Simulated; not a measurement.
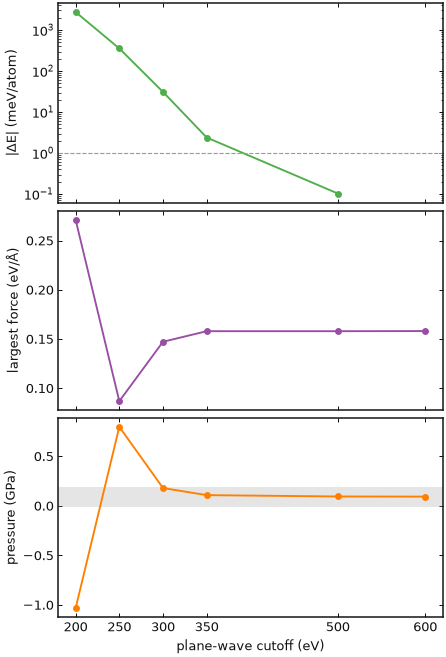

Scan of the plane-wave cutoff (density cutoff scaled with it).
System: NbInS2 (P-6m2, 4 atoms in the cell).
Method: DFT PBE, scalar-relativistic, plane waves, PAW; 15×15×6 k-mesh, Gaussian smearing of 0.1 eV.
ΔE is the free energy less its value at the largest setting, 600 eV.
Dashed lines or grey bands mark the tolerance: 1 meV/atom and 0.1 GPa.
The pressure holds the program's Pulay correction for the finite basis; without it, low cutoffs would be much further off.
The atoms sit off their equilibrium sites.

Q: What is enough for the free energy to 1 meV/atom?

A: The free energy is within 1 meV/atom of the largest setting's value from 500 eV on. It is off by 2800 meV/atom at 200 eV, 31 meV/atom at 300 eV and 2.4 meV/atom at 350 eV (always above it). The smaller bases give higher energies, which fall towards the limit as the basis grows.

Q: How does the largest force behave (tolerance 0.005 eV/Å)?

A: The largest force is within 0.005 eV/Å of the largest setting's value from 350 eV on. It is 0.271 eV/Å at 200 eV, 0.087 eV/Å at 250 eV, 0.147 eV/Å at 300 eV and 0.158 eV/Å at 600 eV.

Q: And the pressure, to 0.1 GPa?

A: The pressure is within 0.1 GPa of the largest setting's value from 300 eV on. It is −1.03 GPa at 200 eV, 0.80 GPa at 250 eV and 0.09 GPa at 600 eV.

Timing: 6 timed runs behind this (PBE single point; inputs of 4 atoms) took 2.4 to 8.8 s of wall time each (median 3.4 s), on 2 threads (processor not recorded). The program was a development build.
